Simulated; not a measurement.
# Calculations on Al2O3

**1. Relaxation**

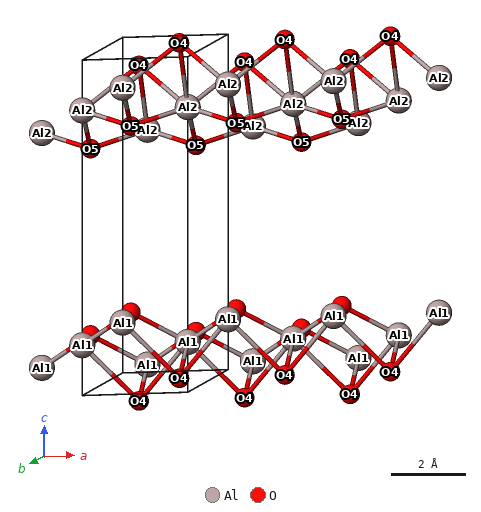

A crystal of Al2O3 (set up in P-6m2), before the relaxation. The picture is a ball-and-stick view of the cell of the calculation, repeated 3 × 2 × 1 with one cell outlined, seen from a free direction.

Level of theory: DFT PBEsol, scalar-relativistic, plane waves, PAW.

Input
```yaml
crystal:
  lattice:
    - [2.8843249483, 0.0, 0.0]
    - [-1.4421624742, 2.497898678, 0.0]
    - [0.0, 0.0, 9.33675446]
  atoms:
    - { symbol: Al, position: [0.0, 0.0, 0.14999233] }
    - { symbol: Al, position: [0.0, 0.0, 0.85000767] }
    - { symbol: O, position: [0.33333333, 0.66666667, 0.22231692] }
    - { symbol: O, position: [0.66666667, 0.33333333, 0.0] }
    - { symbol: O, position: [0.33333333, 0.66666667, 0.77768308] }
basis:
  ecutwfc: 420
kpoints:
  mp_grid: { grid: [12, 12, 4] }
hamiltonian:
  xc: pbesol
scf:
  occupations: { method: gaussian, width: 0.02 }
output:
  forces: true
  stress: true
  eigenvalues: true
  write_density: true
  write_potential: true
  elf: true
  volumetric_format: npy
relax:
  adjacent_minimum: "off"
  f_tol: 0.005
  max_steps: 80
  cell: { stress_tol: 0.05 }
```

Command:
```bash
dft run input.yaml --threads 1 --pin off --max-ram 2560MiB --backend cpu --events-out ev --progress --plain --runs-dir out
```

Where does the relaxation end?

Answer. The largest moves relative to the cell, 0.011 Å, are those of Al1 and Al2. Al1 goes along −c. Largest moves by element: Al 0.011 Å, O 0.007 Å. The volume changes by −1.7 %, with a = b 2.884 → 2.862 Å (−0.8 %), c 9.337 → 9.320 Å (−0.2 %). Among the contacts that change: Al1–O4 2.176 → 2.157 Å, Al1–O3 1.797 → 1.786 Å. The space group stays P-6m2 (No. 187). The energy falls by 2.8 meV per atom in 6 accepted moves (8 points after the start). The largest force component goes from 0.13 to 0.00036 eV/Å. The pressure goes from −2.93 to −0.01 GPa. At 2 points the geometry stayed and the basis and grid were re-selected for the new cell (energy shift of 0.6 meV per atom at most each time).

**2. Scan**

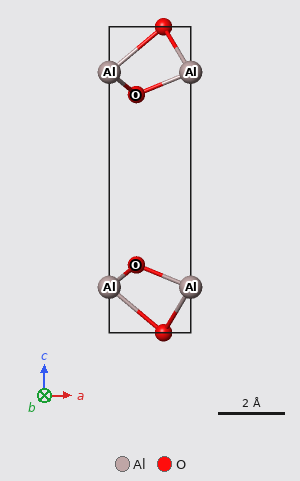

Energy scan for crystalline Al$_{2}$O$_{3}$ (P-6m2), in which the ratio of the cell's length along z to its lengths across, counted as 1 for the reference, is changed at fixed volume (a c/a path), with the atoms kept at their fractional coordinates. x, y and z are the Cartesian axes of the input. The picture shows the reference cell. The picture is a ball-and-stick view of the cell of the calculation, repeated 1 × 1 × 1 with one cell outlined, seen along the b axis.

The calculation used DFT PBEsol, scalar-relativistic, plane waves, PAW. Settings: plane-wave cutoff 420 eV; k-point mesh 12 × 12 × 4; occupations gaussian; smearing width 0.05 eV; no spin polarisation. Energies (free energies at the smearing named) are counted from the relaxed crystal.

```xyz
5
Lattice="2.8623 0.0000 0.0000 -1.4312 2.4788 0.0000 0.0000 0.0000 9.3196" Properties=species:S:1:pos:R:3 pbc="T T T"
Al   -1.4312    2.4788    1.3864
Al   -1.4312    2.4788    7.9332
O     0.0000    1.6526    2.0650
O     1.4312    0.8263    0.0000
O     0.0000    1.6526    7.2546
```

Q: Give the energy at each point (the relative ratio: 0.80, 0.85, 0.92, 0.96, 1.00, 1.05, 1.10, 1.20, 1.30).

A:
| axial ratio over its reference value | ΔE (meV/atom) |
| --- | --- |
| 0.80 | 305 |
| 0.85 | 166 |
| 0.92 | 45 |
| 0.96 | 11 |
| 1.00 | 0 |
| 1.05 | 16 |
| 1.10 | 63 |
| 1.20 | 238 |
| 1.30 | 503 |

The lowest computed point lies at the relative ratio 1.00 (0 meV/atom). At the ends of the scan the energy is 305 meV/atom (0.80) and 503 meV/atom (1.30). The distortion keeps the space group P-6m2. At the relative ratio 1.30 the cell of the drawing goes a 2.862 → 2.623 Å, b 2.862 → 2.623 Å, c 9.320 → 11.101 Å.

The computed profile:

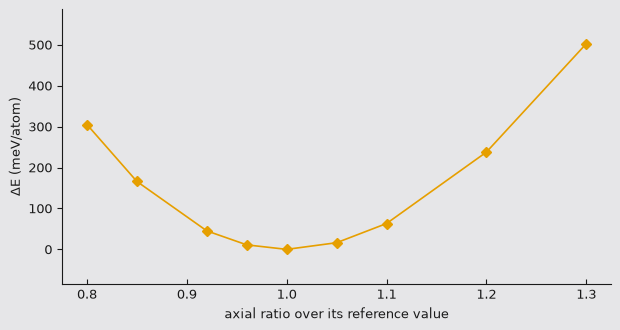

**3. Scan**

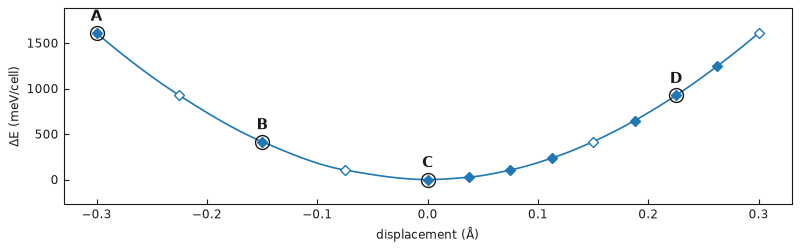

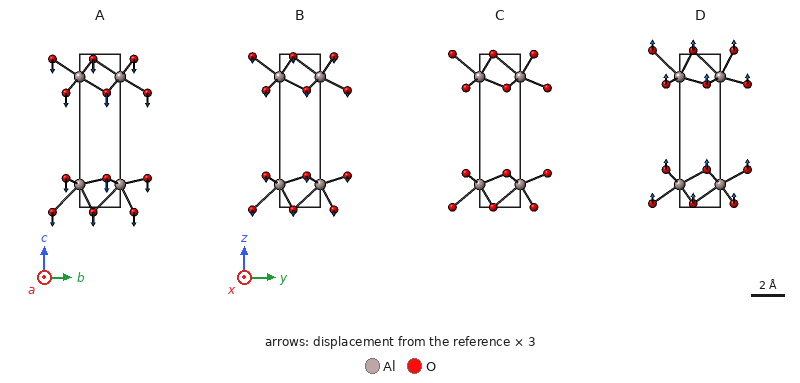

Energy scan for solid Al₂O₃ (P-6m2), in which the whole O sublattice is shifted rigidly, along Cartesian [0 0 1], all else fixed. The lettered frames are marked on the plot. Hollow markers are points alike by symmetry, not computed again. A ball-and-stick model of the cell of the calculation, repeated 1 × 1 × 1 with one cell outlined, seen along the a axis. Blue arrows: displacements from the reference.

Computed with DFT PBEsol, scalar-relativistic, plane waves, PAW. Set-up: plane-wave cutoff 420 eV; k-point mesh 12 × 12 × 4; occupations gaussian; smearing width 0.05 eV; no spin polarisation. Energies (free energies at the smearing named) are counted from the relaxed crystal.

Question: Describe the profile.

Answer: Of the computed points the lowest is at the displacement 0.00 Å, 0 meV/cell. At the ends of the scan the energy is 1610 meV/cell (−0.30 Å) and 1610 meV/cell (0.30 Å). The curvature at zero is about 37 eV/Å² per cell. The well is symmetric. At the highest point the shortest interatomic distance is 1.70 Å, against 1.79 Å in the reference. The distortion takes the space group from P-6m2 to P3m1.

The computed points:

| displacement (Å) | ΔE (meV/cell) |
| --- | --- |
| −0.3000 | 1610 |
| −0.2250 | 925 |
| −0.1500 | 417 |
| −0.0750 | 105 |
| 0.0000 | 0 |
| 0.0375 | 26 |
| 0.0750 | 105 |
| 0.1125 | 236 |
| 0.1500 | 417 |
| 0.1875 | 647 |
| 0.2250 | 925 |
| 0.2625 | 1247 |
| 0.3000 | 1610 |

Points that are alike by symmetry were computed once.

Wall time of the runs with 5 atoms in the input, where recorded: PBEsol single point (18 runs), 6.2 to 10 s each; PBEsol cell relaxation, 65 s. They ran on one thread of Intel Xeon Platinum 8259CL (Skylake/Cascade Lake). The times give a sense of scale, and aren't a controlled comparison. The hosts were shared, so the times are rough. The program was a development build.
